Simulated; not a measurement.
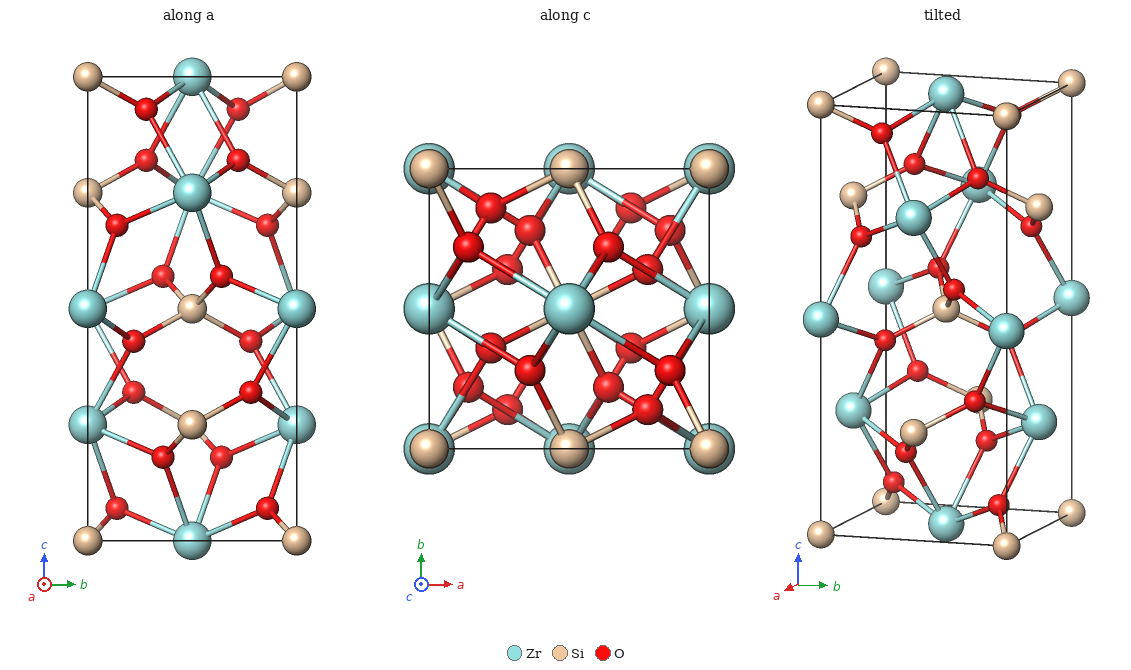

The figure gives a ball-and-stick picture of the atoms, viewed along the a axis, along the c axis and slightly off an axis. The conventional unit cell is outlined; an atom on or near a face, edge or corner is repeated at each equivalent position.

The lattice constants are a = 4.785 Å, b = 4.785 Å, c = 10.623 Å, α = 90.00°, β = 90.00°, γ = 90.00°.

**Find the formula by counting the atoms in the cell.**

ZrSiO$_{4}$. The cell holds 4 Zr, 4 Si, 16 O, counting shared atoms by their share.

**Lattice type?**

Body-centred tetragonal.

**How is Si coordinated?**

Four O in a distorted tetrahedral arrangement at about 1.7 Å.

**What are the neighbours of O?**

Two Zr and one Si (about 2.2 to 2.3 Å to Zr, 1.7 Å to Si).

**How do the bonded atoms link up through the crystal?**

The bonds build a three-dimensional framework.

What is drawn is a structure as deposited in the Crystallography Open Database, scaled to 103.3 % of the listed volume; it hasn't been relaxed. The program was used for an electronic-structure calculation on it.

At this level of theory the cell isn't at rest (stretched, at -5 GPa and force components up to 1.4 eV/Å), so its distances can differ from those at equilibrium, the more so the softer the solid.

Cost: the run behind this (12 atoms in its input) took 2.6 min (wall time) on one thread (processor not recorded). The command was `dft run input.yaml --threads 1 --pin off --max-ram 2560MiB --backend cpu --events-out ev --progress --plain --runs-dir out`. The program was a development build.
